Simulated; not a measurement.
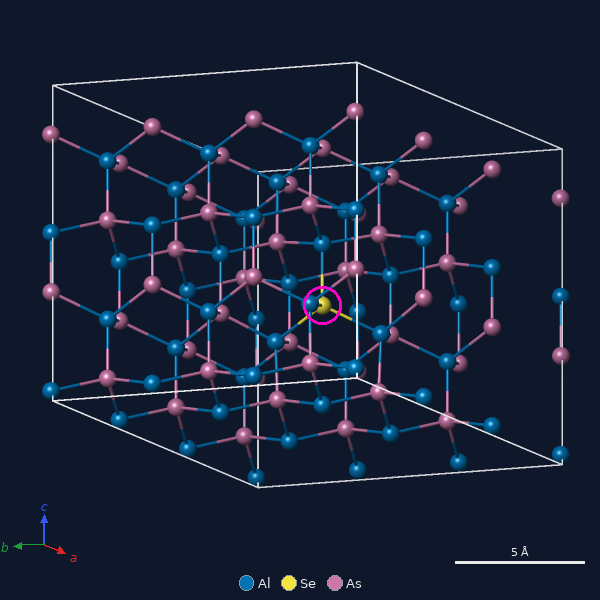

An orthographic ball-and-stick view of the structure, from a general direction. The edges of the supercell are marked. The host is AlAs, in a cell of 72 sites, and the cell carries a charge of +1. A ring marks the defect's site.

Describe the defect.

Answer. Selenium on an arsenic site (a substitutional impurity). It is bonded to four Al in a tetrahedral arrangement at about 2.6 Å.

The atoms were relaxed in the host's cell with DFT PBE, scalar-relativistic, plane waves, PAW.

A run of the PBE relaxation behind this (72 atoms in its input) took 73 s on 4 threads of Arm Neoverse V1, with a peak memory of 2.2 GiB. The machine was shared with other jobs. The program was a development build.
